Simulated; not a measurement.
Input of the run:

```
crystal:
  lattice:
    - [0.0, 2.7234320738, 2.7234320738]
    - [2.7234320738, 0.0, 2.7234320738]
    - [2.7234320738, 2.7234320738, 0.0]
  atoms:
    - { symbol: Si, position: [0.25, 0.25, 0.25] }
    - { symbol: Si, position: [0.75, 0.75, 0.75] }
    - { symbol: Ni, position: [0.0, 0.0, 0.0] }
basis:
  ecutwfc: 420
kpoints:
  mp_grid: { grid: [14, 14, 14] }
  band_path:
    path:
      - [[0.0, 0.0, 0.0], [0.5, 0.0, 0.5], [0.625, 0.25, 0.625]]
      - [[0.375, 0.375, 0.75], [0.0, 0.0, 0.0], [0.5, 0.5, 0.5], [0.5, 0.25, 0.75], [0.5, 0.0, 0.5]]
    npoints: 14
hamiltonian:
  xc: pbe
scf:
  occupations: { method: gaussian, width: 0.1 }
  n_extra_bands: 7
output:
  forces: true
  stress: true
  eigenvalues: true
  populations: true
  dos: { projected: true, de: 0.02, nscf_kmesh: { grid: [21, 21, 21] } }
  bader: true
```

Launched with:
```bash
dft run input.yaml --threads 1 --pin off --max-ram 2560MiB --backend cpu --events-out ev --progress --plain --runs-dir out
```

Predict the main features of the band structure. The path is Γ–X–U|K–Γ–L–W–X.

A metal: 3 bands cross the Fermi level along this path. Bands cross the Fermi level on Γ–X, X–U, K–Γ, Γ–L and W–X, and not on L–W. At X the nearest levels lie 0.45 eV below and 1.43 eV above the Fermi level.

The run has no spin polarisation, so a magnetic state may lie lower.

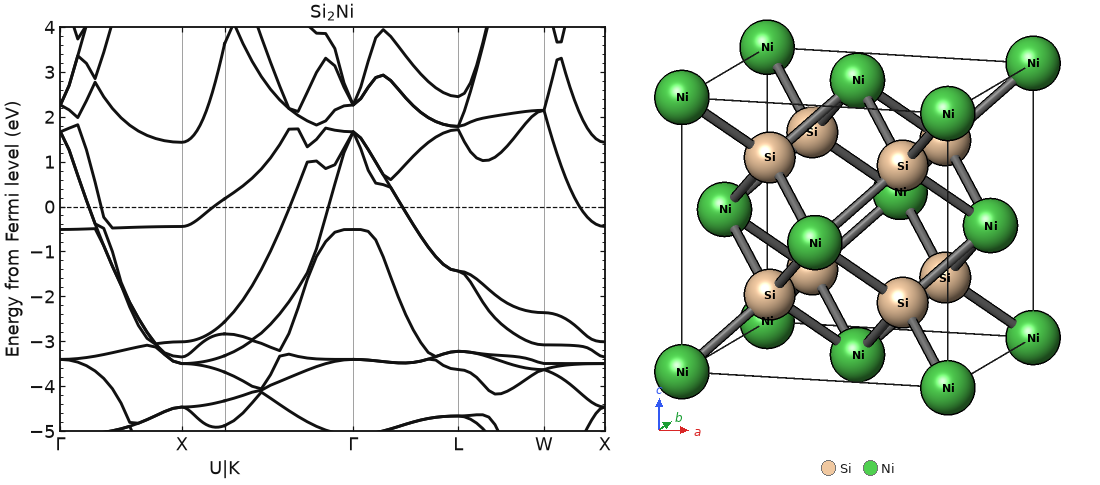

Band structure, beside the structure. Energies are counted from the Fermi level.

Time and hardware: a run of the PBE single point behind this (3 atoms in its input) took 32 s of wall time on one thread of Arm Neoverse V2. The host was shared, so the time is rough. The program was a development build.
